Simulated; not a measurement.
# Run report: LiW14Se28, geometry relaxation (part 4 of 4)

The same run, continued: LiW14Se28 (defect cell, 43 atoms in the cell); DFT PBE+D3(BJ), scalar-relativistic, plane waves, PAW, spin-polarised; cutoff 420 eV, 2×2×2 k-mesh, Gaussian smearing of 0.01 eV, collinear spins. The structure derives from a Materials Project entry. It belongs to a series of runs on one base structure; here: Li interstitial, charge +0, atoms relaxed at the host's cell.

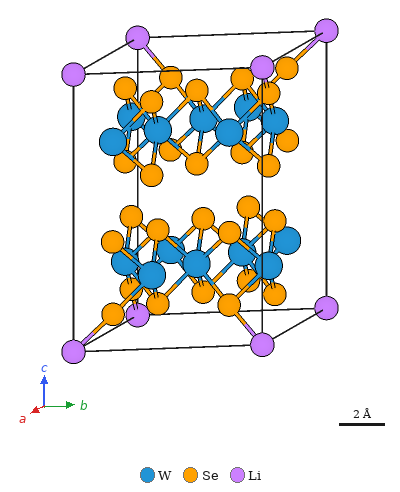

The geometry at step 5 of the log (ball-and-stick view of the cell of the calculation, seen slightly off an axis).

### Trajectory as extended XYZ, continued
```
43
Lattice="6.5581 5.6795 0.0000 1.6395 -8.5192 0.0000 0.0000 0.0000 -12.7928" Properties=species:S:1:pos:R:3:forces:R:3 step=4 energy=-298768.88806
W     4.8895   -4.7551   -9.5685    0.0348   0.0519  -0.0063
W     3.3128   -1.9073   -9.5685   -0.0624   0.0042  -0.0063
W     1.6699    0.9491   -9.5703   -0.0304   0.0961   0.0269
W     6.5407   -1.8681   -9.5703   -0.0680  -0.0744   0.0269
W     4.9186    0.9466   -9.5779    0.0000   0.0000   0.0151
W     1.6349   -4.6966   -9.5685    0.0276  -0.0561  -0.0063
W     6.5450    3.7588   -9.5703    0.0984  -0.0217   0.0269
W     3.2790   -3.7863   -3.2150    0.0000   0.0000  -0.0151
W     1.6569   -0.9716   -3.2226    0.0680   0.0744  -0.0269
W     1.6526   -6.5985   -3.2226   -0.0984   0.0217  -0.0269
W     4.8848   -0.9325   -3.2243    0.0624  -0.0042   0.0063
W     3.3081    1.9153   -3.2243   -0.0348  -0.0519   0.0063
W     6.5627    1.8569   -3.2243   -0.0276   0.0561   0.0063
W     6.5277   -3.7888   -3.2226    0.0304  -0.0961  -0.0269
Se    3.2790   -3.7863   -7.8702    0.0000   0.0000   0.0240
Se    1.6452   -0.9594   -7.9009   -0.0402   0.0157   0.0393
Se    1.6478   -6.6147   -7.9009    0.0065  -0.0426   0.0393
Se    4.9206   -0.9348   -7.8701    0.0168  -0.0447  -0.0260
Se    3.2882    1.8855   -7.8701   -0.0471   0.0078  -0.0260
Se    6.5469    1.8891   -7.8701    0.0303   0.0369  -0.0260
Se    6.5441   -3.7848   -7.9009    0.0337   0.0270   0.0393
Se    4.9123   -4.7272   -1.5136    0.0333   0.0109  -0.0341
Se    3.2773   -1.9014   -1.5136   -0.0260   0.0234  -0.0341
Se    1.6783    0.9589   -1.5625   -0.0222  -0.0240  -0.0061
Se    6.5281   -1.8658   -1.5625    0.0319  -0.0072  -0.0061
Se    4.9186    0.9466   -1.5214    0.0000   0.0000   0.0039
Se    1.6476   -4.7303   -1.5136   -0.0072  -0.0342  -0.0341
Se    6.5494    3.7466   -1.5625   -0.0097   0.0313  -0.0061
Se    3.2790   -3.7863  -11.2714    0.0000   0.0000  -0.0039
Se    1.6695   -0.9740  -11.2303   -0.0319   0.0072   0.0061
Se    1.6482   -6.5863  -11.2303    0.0097  -0.0313   0.0061
Se    4.9203   -0.9383  -11.2792    0.0260  -0.0234   0.0341
Se    3.2853    1.8875  -11.2792   -0.0333  -0.0109   0.0341
Se    6.5500    1.8905  -11.2792    0.0072   0.0342   0.0341
Se    6.5193   -3.7986  -11.2303    0.0222   0.0240   0.0061
Se    4.9094   -4.7252   -4.9227    0.0471  -0.0078   0.0260
Se    3.2770   -1.9049   -4.9227   -0.0168   0.0447   0.0260
Se    1.6535    0.9451   -4.8919   -0.0337  -0.0270  -0.0393
Se    6.5524   -1.8803   -4.8919    0.0402  -0.0157  -0.0393
Se    4.9186    0.9466   -4.9226    0.0000   0.0000  -0.0240
Se    1.6507   -4.7288   -4.9227   -0.0303  -0.0369   0.0260
Se    6.5498    3.7749   -4.8919   -0.0065   0.0426  -0.0393
Li    0.0000    0.0000    0.0000    0.0000   0.0000   0.0000
43
Lattice="6.5581 5.6795 0.0000 1.6395 -8.5192 0.0000 0.0000 0.0000 -12.7928" Properties=species:S:1:pos:R:3:forces:R:3 step=5 energy=-298768.89211
W     4.9005   -4.7392   -9.5470   -0.0518  -0.1164   0.0229
W     3.2935   -1.9057   -9.5470    0.1267   0.0134   0.0229
W     1.6583    0.9581   -9.5408   -0.0477  -0.1034  -0.0192
W     6.5387   -1.8827   -9.5408    0.1133   0.0104  -0.0192
W     4.9186    0.9466   -9.5504    0.0000   0.0000  -0.0345
W     1.6431   -4.7141   -9.5470   -0.0749   0.1031   0.0229
W     6.5587    3.7643   -9.5408   -0.0657   0.0930  -0.0192
W     3.2790   -3.7863   -3.2424    0.0000   0.0000   0.0345
W     1.6589   -0.9570   -3.2520   -0.1133  -0.0104   0.0192
W     1.6389   -6.6040   -3.2520    0.0657  -0.0930   0.0192
W     4.9041   -0.9341   -3.2458   -0.1267  -0.0134  -0.0229
W     3.2971    1.8995   -3.2458    0.0518   0.1164  -0.0229
W     6.5545    1.8744   -3.2458    0.0749  -0.1031  -0.0229
W     6.5393   -3.7979   -3.2520    0.0477   0.1034   0.0192
Se    3.2790   -3.7863   -7.8492    0.0000   0.0000   0.0101
Se    1.6406   -0.9486   -7.8654    0.0224  -0.0006  -0.0071
Se    1.6407   -6.6241   -7.8654   -0.0107   0.0197  -0.0071
Se    4.9166   -0.9454   -7.8578   -0.0536   0.0336   0.0548
Se    3.2810    1.8942   -7.8578    0.0559   0.0297   0.0548
Se    6.5580    1.8909   -7.8578   -0.0023  -0.0632   0.0548
Se    6.5558   -3.7863   -7.8654   -0.0117  -0.0191  -0.0071
Se    4.9186   -4.7286   -1.5501   -0.0352  -0.0454   0.0511
Se    3.2753   -1.8953   -1.5501    0.0569  -0.0078   0.0511
Se    1.6639    0.9571   -1.5854   -0.0077   0.0282   0.0547
Se    6.5367   -1.8773   -1.5854   -0.0206  -0.0208   0.0547
Se    4.9186    0.9466   -1.5415    0.0000   0.0000   0.0217
Se    1.6432   -4.7351   -1.5501   -0.0217   0.0532   0.0511
Se    6.5550    3.7599   -1.5854    0.0283  -0.0074   0.0547
Se    3.2790   -3.7863  -11.2513    0.0000   0.0000  -0.0217
Se    1.6609   -0.9624  -11.2074    0.0206   0.0208  -0.0547
Se    1.6426   -6.5996  -11.2074   -0.0283   0.0074  -0.0547
Se    4.9223   -0.9445  -11.2427   -0.0569   0.0078  -0.0511
Se    3.2790    1.8888  -11.2427    0.0352   0.0454  -0.0511
Se    6.5544    1.8953  -11.2427    0.0217  -0.0532  -0.0511
Se    6.5337   -3.7969  -11.2074    0.0077  -0.0282  -0.0547
Se    4.9166   -4.7340   -4.9350   -0.0559  -0.0297  -0.0548
Se    3.2810   -1.8943   -4.9350    0.0536  -0.0336  -0.0548
Se    1.6418    0.9466   -4.9274    0.0117   0.0191   0.0071
Se    6.5570   -1.8912   -4.9274   -0.0224   0.0006   0.0071
Se    4.9186    0.9466   -4.9436    0.0000   0.0000  -0.0101
Se    1.6396   -4.7306   -4.9350    0.0023   0.0632  -0.0548
Se    6.5569    3.7843   -4.9274    0.0107  -0.0197   0.0071
Li    0.0000    0.0000    0.0000    0.0000   0.0000   0.0000
43
Lattice="6.5581 5.6795 0.0000 1.6395 -8.5192 0.0000 0.0000 0.0000 -12.7928" Properties=species:S:1:pos:R:3:forces:R:3 step=6 energy=-298768.90192
W     4.8971   -4.7474   -9.5550    0.0011  -0.0195   0.0043
W     3.3023   -1.9045   -9.5550    0.0163   0.0106   0.0043
W     1.6600    0.9548   -9.5527   -0.0163  -0.0022  -0.0075
W     6.5408   -1.8795   -9.5527    0.0100  -0.0131  -0.0075
W     4.9186    0.9466   -9.5633    0.0000   0.0000   0.0015
W     1.6377   -4.7071   -9.5550   -0.0174   0.0088   0.0043
W     6.5549    3.7645   -9.5527    0.0063   0.0152  -0.0075
W     3.2790   -3.7863   -3.2295    0.0000   0.0000  -0.0015
W     1.6568   -0.9602   -3.2401   -0.0100   0.0131   0.0075
W     1.6427   -6.6042   -3.2401   -0.0063  -0.0152   0.0075
W     4.8953   -0.9353   -3.2378   -0.0163  -0.0106  -0.0043
W     3.3005    1.9076   -3.2378   -0.0011   0.0195  -0.0043
W     6.5599    1.8674   -3.2378    0.0174  -0.0088  -0.0043
W     6.5376   -3.7945   -3.2401    0.0163   0.0022   0.0075
Se    3.2790   -3.7863   -7.8574    0.0000   0.0000  -0.0015
Se    1.6424   -0.9512   -7.8775   -0.0017   0.0024  -0.0053
Se    1.6420   -6.6212   -7.8775   -0.0012  -0.0027  -0.0053
Se    4.9174   -0.9404   -7.8618    0.0006  -0.0050  -0.0152
Se    3.2850    1.8911   -7.8618   -0.0046   0.0020  -0.0152
Se    6.5533    1.8890   -7.8618    0.0040   0.0030  -0.0152
Se    6.5526   -3.7865   -7.8775    0.0030   0.0003  -0.0053
Se    4.9170   -4.7302   -1.5342   -0.0022   0.0053  -0.0133
Se    3.2775   -1.8959   -1.5342   -0.0035  -0.0045  -0.0133
Se    1.6682    0.9608   -1.5732   -0.0030  -0.0087  -0.0051
Se    6.5314   -1.8754   -1.5732    0.0090   0.0018  -0.0051
Se    4.9186    0.9466   -1.5342    0.0000   0.0000  -0.0043
Se    1.6427   -4.7329   -1.5342    0.0056  -0.0007  -0.0133
Se    6.5560    3.7543   -1.5732   -0.0061   0.0069  -0.0051
Se    3.2790   -3.7863  -11.2586    0.0000   0.0000   0.0043
Se    1.6662   -0.9644  -11.2196   -0.0090  -0.0018   0.0051
Se    1.6416   -6.5941  -11.2196    0.0061  -0.0069   0.0051
Se    4.9201   -0.9439  -11.2587    0.0035   0.0045   0.0133
Se    3.2806    1.8904  -11.2587    0.0022  -0.0053   0.0133
Se    6.5549    1.8932  -11.2587   -0.0056   0.0007   0.0133
Se    6.5294   -3.8005  -11.2196    0.0030   0.0087   0.0051
Se    4.9126   -4.7308   -4.9310    0.0046  -0.0020   0.0152
Se    3.2802   -1.8993   -4.9310   -0.0006   0.0050   0.0152
Se    1.6450    0.9468   -4.9153   -0.0030  -0.0003   0.0053
Se    6.5552   -1.8886   -4.9153    0.0017  -0.0024   0.0053
Se    4.9186    0.9466   -4.9354    0.0000   0.0000   0.0015
Se    1.6443   -4.7288   -4.9310   -0.0040  -0.0030   0.0152
Se    6.5556    3.7815   -4.9153    0.0012   0.0027   0.0053
Li    0.0000    0.0000    0.0000    0.0000   0.0000   0.0000
```

This output came from the following input.

### Input
```yaml
crystal:
  lattice:
    - [6.558081161, 5.6794648854, 0.0]
    - [1.6395202902, -8.5191973282, 0.0]
    - [0.0, 0.0, -12.7928249833]
  atoms:
    - { symbol: W, position: [0.5238095238, 0.9047619048, 0.7499840646] }
    - { symbol: W, position: [0.380952381, 0.4761904762, 0.7499840646] }
    - { symbol: W, position: [0.2380952381, 0.0476190476, 0.7499840646] }
    - { symbol: W, position: [0.8095238095, 0.7619047619, 0.7499840646] }
    - { symbol: W, position: [0.6666666667, 0.3333333333, 0.7499840646] }
    - { symbol: W, position: [0.0952380952, 0.619047619, 0.7499840646] }
    - { symbol: W, position: [0.9523809524, 0.1904761905, 0.7499840646] }
    - { symbol: W, position: [0.3333333333, 0.6666666667, 0.2500159354] }
    - { symbol: W, position: [0.1904761905, 0.2380952381, 0.2500159354] }
    - { symbol: W, position: [0.0476190476, 0.8095238095, 0.2500159354] }
    - { symbol: W, position: [0.619047619, 0.5238095238, 0.2500159354] }
    - { symbol: W, position: [0.4761904762, 0.0952380952, 0.2500159354] }
    - { symbol: W, position: [0.9047619048, 0.380952381, 0.2500159354] }
    - { symbol: W, position: [0.7619047619, 0.9523809524, 0.2500159354] }
    - { symbol: Se, position: [0.3333333333, 0.6666666667, 0.6183241676] }
    - { symbol: Se, position: [0.1904761905, 0.2380952381, 0.6183241676] }
    - { symbol: Se, position: [0.0476190476, 0.8095238095, 0.6183241676] }
    - { symbol: Se, position: [0.619047619, 0.5238095238, 0.6183241676] }
    - { symbol: Se, position: [0.4761904762, 0.0952380952, 0.6183241676] }
    - { symbol: Se, position: [0.9047619048, 0.380952381, 0.6183241676] }
    - { symbol: Se, position: [0.7619047619, 0.9523809524, 0.6183241676] }
    - { symbol: Se, position: [0.5238095238, 0.9047619048, 0.1183564734] }
    - { symbol: Se, position: [0.380952381, 0.4761904762, 0.1183564734] }
    - { symbol: Se, position: [0.2380952381, 0.0476190476, 0.1183564734], spin: 0.143 }
    - { symbol: Se, position: [0.8095238095, 0.7619047619, 0.1183564734], spin: 0.143 }
    - { symbol: Se, position: [0.6666666667, 0.3333333333, 0.1183564734] }
    - { symbol: Se, position: [0.0952380952, 0.619047619, 0.1183564734] }
    - { symbol: Se, position: [0.9523809524, 0.1904761905, 0.1183564734], spin: 0.143 }
    - { symbol: Se, position: [0.3333333333, 0.6666666667, 0.8816435266] }
    - { symbol: Se, position: [0.1904761905, 0.2380952381, 0.8816435266], spin: 0.143 }
    - { symbol: Se, position: [0.0476190476, 0.8095238095, 0.8816435266], spin: 0.143 }
    - { symbol: Se, position: [0.619047619, 0.5238095238, 0.8816435266] }
    - { symbol: Se, position: [0.4761904762, 0.0952380952, 0.8816435266] }
    - { symbol: Se, position: [0.9047619048, 0.380952381, 0.8816435266] }
    - { symbol: Se, position: [0.7619047619, 0.9523809524, 0.8816435266], spin: 0.143 }
    - { symbol: Se, position: [0.5238095238, 0.9047619048, 0.3816758324] }
    - { symbol: Se, position: [0.380952381, 0.4761904762, 0.3816758324] }
    - { symbol: Se, position: [0.2380952381, 0.0476190476, 0.3816758324] }
    - { symbol: Se, position: [0.8095238095, 0.7619047619, 0.3816758324] }
    - { symbol: Se, position: [0.6666666667, 0.3333333333, 0.3816758324] }
    - { symbol: Se, position: [0.0952380952, 0.619047619, 0.3816758324] }
    - { symbol: Se, position: [0.9523809524, 0.1904761905, 0.3816758324] }
    - { symbol: Li, position: [0.0, 0.0, 0.0], spin: 0.143 }
  host:
    lattice:
      - [3.2790405805, 0.0, 0.0]
      - [-1.6395202902, 2.8397324427, 0.0]
      - [0.0, 0.0, 12.7928249833]
    atoms:
      - { symbol: W, position: [0.6666666667, 0.3333333333, 0.2500159354] }
      - { symbol: W, position: [0.3333333333, 0.6666666667, 0.7499840646] }
      - { symbol: Se, position: [0.3333333333, 0.6666666667, 0.3816758324] }
      - { symbol: Se, position: [0.6666666667, 0.3333333333, 0.8816435266] }
      - { symbol: Se, position: [0.3333333333, 0.6666666667, 0.1183564734] }
      - { symbol: Se, position: [0.6666666667, 0.3333333333, 0.6183241676] }
basis:
  ecutwfc: 420
  xc_grid: 2
kpoints:
  mp_grid: { grid: [2, 2, 2], shift: [0.0, 0.0, 0.0] }
hamiltonian:
  xc: pbe
  dispersion: d3bj
scf:
  occupations: { method: gaussian, width: 0.01 }
output:
  forces: true
  stress: false
  eigenvalues: true
  populations: true
  charged_corrections:
    defect_position: [0.0, 0.0, 0.0]
    epsilon: [[15.7569, 0.0, 0.0], [0.0, 15.7569, 0.0], [0.0, 0.0, 8.2207]]
magnetization:
  spin_polarized: true
relax:
  adjacent_minimum: "off"
  f_tol: 0.025
  max_steps: 45
```

Command:
```bash
dft run input.yaml --threads 4 --pin off --max-ram 10240MiB --backend cpu --events-out ev --progress --plain --runs-dir out
```

### Key numbers

| quantity | value |
| --- | --- |
| outcome | converged |
| electrons treated | 647 |
| free energy | −298768.9019 eV |
| Fermi energy | 14.623 eV |
| gap on the k-point mesh | none (metallic) |
| net moment of the cell | 0.00 μB |
| integrated absolute moment | 0.00 μB |
| final volume | 833.85 Å³ |
| largest force (length of the vector) at the end | 0.020 eV/Å |
| hardware | 4 threads of AMD EPYC (Zen 3), 24 GiB of memory available, shared host |
| wall time | 7.3 min (CPU time 28 min) |
| peak memory | 6 GiB |

The electronic state found may not be the lowest one. Notes on the run: a screening estimate came out negative during mixing; starting moments were lost or changed. Spin–orbit coupling is left out, which matters for W.
